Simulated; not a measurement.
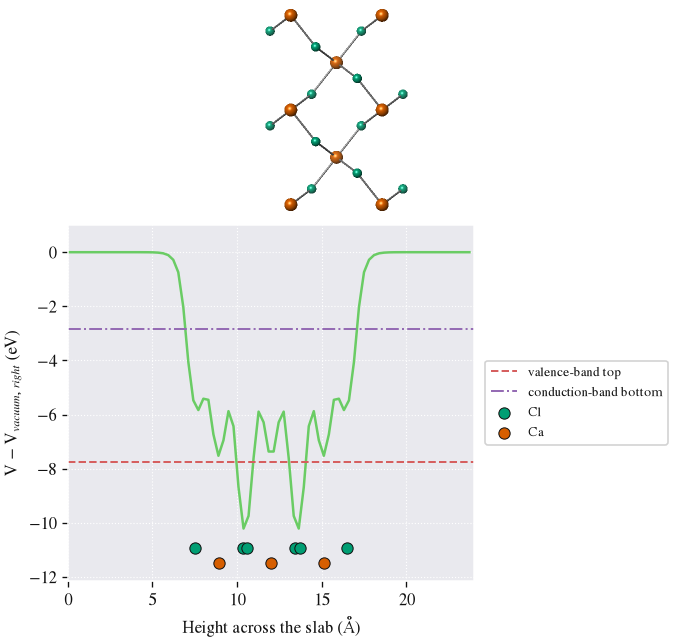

Plane-averaged electrostatic potential energy of an electron across the slab; circles at the bottom mark the heights of the atoms. The structure is drawn too.

System: a (100) slab cut from CaCl2 (Pnnm), unrelaxed, ended by Cl planes, 9 atoms in the cell.

Computed with an electronic-structure code: DFT PBEsol, scalar-relativistic, plane waves, PAW, no spin polarisation, 7×4×1 k mesh, 420 eV cutoff.

> What are the ionisation potential and the electron affinity of the slab?

From the vacuum level at the right face the ionisation potential is 7.77 eV and the electron affinity 2.83 eV; the left face gives the same. The slab's gap, their difference before rounding, is 4.94 eV. The two vacuum levels agree, so the slab has no net dipole along its normal.

> How thick are slab and vacuum?

The outermost atoms are 9.0 Å apart, which leaves 15.0 Å of vacuum in a cell 24.0 Å high.

The atoms aren't at rest in this cell (largest force 0.7 eV/Å), so the relaxed material can differ.

The PBEsol single point behind this (9 atoms in its input) took 29 s of wall time on one thread (processor not recorded). The program was a development build.
